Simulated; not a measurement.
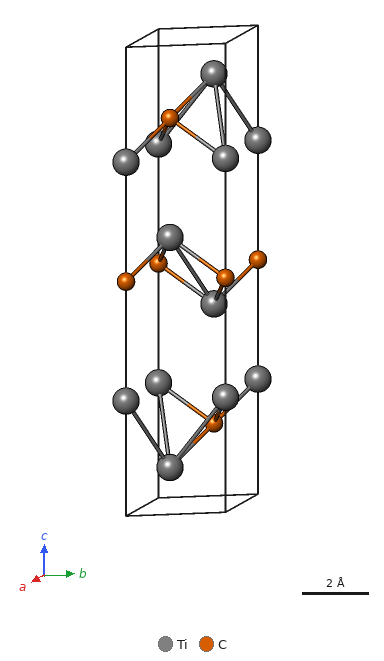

Normal modes of solid Ti₂C, space group R-3m (No. 166), at the zone centre. A ball-and-stick model of the conventional cell (3 times the calculation's cell), seen slightly off an axis. Lengths and directions refer to the drawn axes.

Theory: DFT PBE, scalar-relativistic, plane waves, PAW. (plane-wave cutoff 420 eV; k-point mesh 18 × 18 × 18; occupations fermi dirac; smearing width 0.15 eV; no spin polarisation)

The frequencies depend somewhat on the k-mesh and the smearing.

Which optical modes does it have, at what frequencies, and is it stable there?

The calculation's cell holds 3 atoms, so there are 6 optical modes, in 4 levels. The optical modes span E_g + A₁g + A₂u + E_u. No level is unstable.

```tsv
level	symmetry	frequency (cm⁻¹)	activity
1	E_g	260	Raman-active
2	A₁g	343	Raman-active
3	A₂u	538	infrared-active
4	E_u	627	infrared-active
```

In this calculation the crystal has no gap, so free carriers would screen its infrared response.

The modes drawn as arrows (one member of each degenerate set):

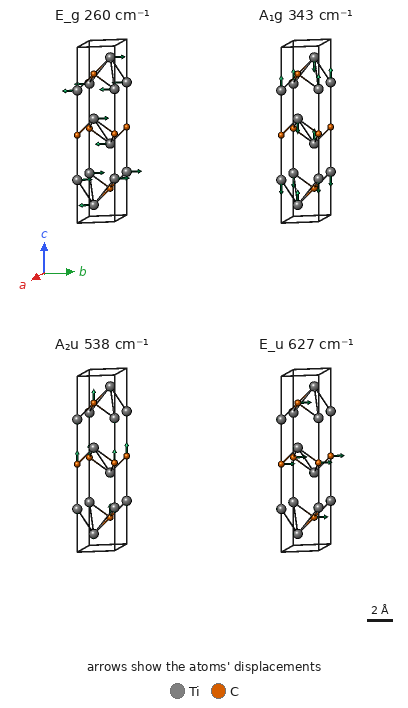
